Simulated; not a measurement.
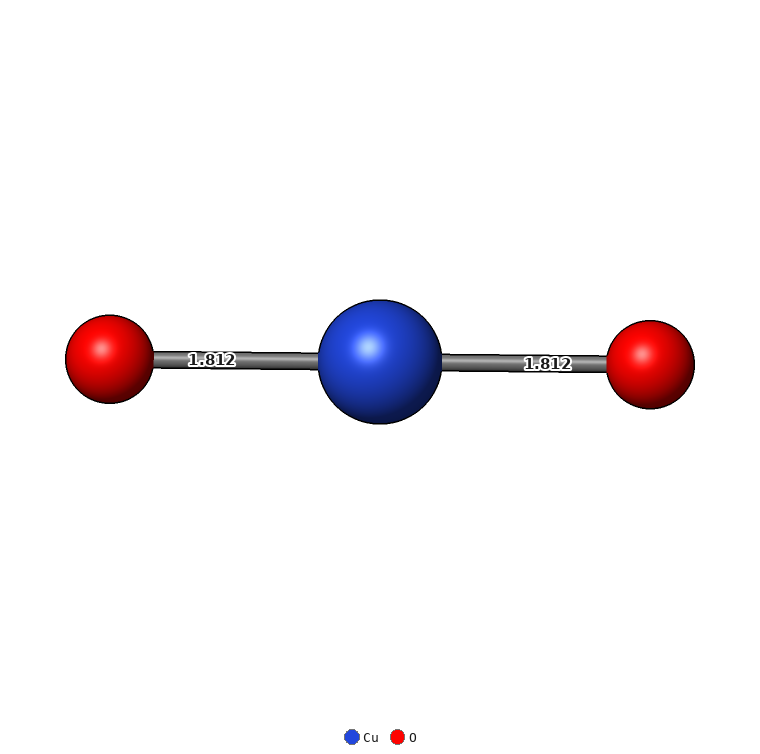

The surroundings of site Cu1 (at 0.000, 0.000, 0.000) in ScCuO2 in space group R-3m, with bond lengths in Å.

The cell is taken from the end point of a relaxation with the program, DFT, PBEsol, plane waves, PAW.

```
CELL_PARAMETERS angstrom
3.20224 0.00000 0.00000
-1.60112 2.77322 0.00000
0.00000 0.00000 16.93235
ATOMIC_POSITIONS crystal
Sc 0.66667 0.33333 0.83333
Cu 0.00000 0.00000 0.00000
O 0.33333 0.66667 0.77367
O 0.00000 0.00000 0.89300
Sc 0.33333 0.66667 0.16667
Cu 0.66667 0.33333 0.33333
O 0.00000 0.00000 0.10700
O 0.66667 0.33333 0.22633
Sc 0.00000 0.00000 0.50000
Cu 0.33333 0.66667 0.66667
O 0.66667 0.33333 0.44033
O 0.33333 0.66667 0.55967
```

Bond valence s = exp((R0 − d)/b), R0 fitted to published crystal structures with b = 0.37 Å; R0 in Å: Cu+–O 1.566; Cu2+–O 1.664.

### Which oxidation state of Cu do these bonds support?

With the Cu+ parameters the computed sum is 2 × 0.514 = 1.03. With the Cu2+ parameters the computed sum is 2 × 0.670 = 1.34. The sum matches its own assumption best for Cu+, which also balances the formula's charge.

Further R0 (Å): Sc3+–O 1.839.

### And over the whole structure?

| site | x, y, z | formal valence | bond-valence sum | difference |
| --- | --- | --- | --- | --- |
| Sc1 | 0.667, 0.333, 0.833 | +3 | 2.94 | -0.06 |
| Cu1 | 0.000, 0.000, 0.000 | +1 | 1.07 | 0.07 |
| O1 | 0.333, 0.667, 0.774 | −2 | 2.01 | 0.01 |

These sums include all anions within 5 Å. The global instability index (root mean square of the differences over all atoms) is 0.05 v.u.: little strain.

The PBEsol relaxation behind this (4 atoms in its input) needed 13 s (wall time) on 2 threads (processor not recorded). Command: `dft run input.yaml --threads 2 --pin off --max-ram 2211MiB --backend cpu --events-out ev --progress --plain --runs-dir out`. The program was a development build.
